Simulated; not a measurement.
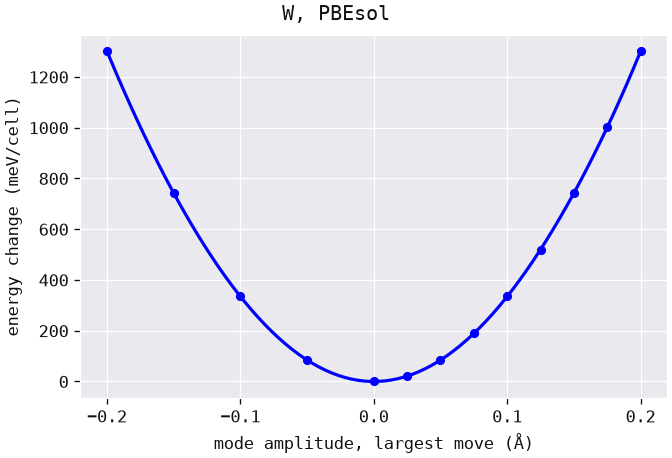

Plotted: energy change against mode amplitude for W, space group Im-3m (No. 229).

Starting cell:
```xyz
2
Lattice="-1.5772 1.5772 1.5772 1.5772 -1.5772 1.5772 3.1544 3.1544 0.0000" Properties=species:S:1:pos:R:3 pbc="T T T"
W     0.0000    0.0000    0.0000
W     1.5772    1.5772    1.5772
```

Displacement pattern for amplitude 1 (x, y, z for each atom, in the order of the cell):
```json
{"atom": "W1", "x": "0.71", "y": "0.71", "z": "0.00"}
{"atom": "W2", "x": "-0.71", "y": "-0.71", "z": "0.00"}
```

Computed with an electronic-structure code: a normal mode of the cell frozen into a crystal at growing amplitude, by plane-wave density functional theory with PAW datasets, free energies less that of the undisturbed cell, pressure positive in compression; scalar-relativistic. Level: PBEsol, no spin polarisation.

- wave cutoff: 420 eV
- k mesh: 24×24×14
- occupations: Gaussian
- smearing width: 0.15 eV
- k shift: (0, 0, 0) (mesh steps)
- start: relaxed

The points at mode amplitude −0.15, −0.05, 0.1 and 0.2 follow from computed ones by symmetry.

From this curve and the settings, what does the calculation give for the force along the mode and pressure at the same points?

The force along the mode falls from 12.8 eV/Å at mode amplitude −0.200 Å to −12.8 eV/Å at 0.200 Å, and changes sign near 0.000 Å. The pressure goes from 25.3 GPa at mode amplitude −0.200 Å to 25.3 GPa at 0.200 Å, not monotonically, with a low of −0.1 GPa at 0.000 Å.

```
mode amplitude, largest move (Å)  force along the mode (eV/Å)  pressure (GPa)
                          -0.200                         12.8            25.3
                          -0.150                          9.6            14.3
                          -0.100                          6.6             6.3
                          -0.050                          3.4             1.5
                           0.000                          0.0            -0.1
                           0.025                         -1.7             0.3
                           0.050                         -3.4             1.5
                           0.075                         -5.0             3.5
                           0.100                         -6.6             6.3
                           0.125                         -8.2             9.9
                           0.150                         -9.6            14.3
                           0.175                        -11.1            19.4
                           0.200                        -12.8            25.3
```

Run times: 9 of the runs behind this (PBEsol single point; inputs of 2 atoms) took 37 to 48 s of wall time each (median 39 s), on 2 threads of Intel Xeon at 2.5 GHz (Skylake/Cascade Lake). Launch command: `dft run input.yaml --threads 2 --pin off --max-ram 5120MiB --backend cpu --events-out ev --progress --plain --runs-dir out`. The hosts were shared, so the times are rough. The program was a development build.
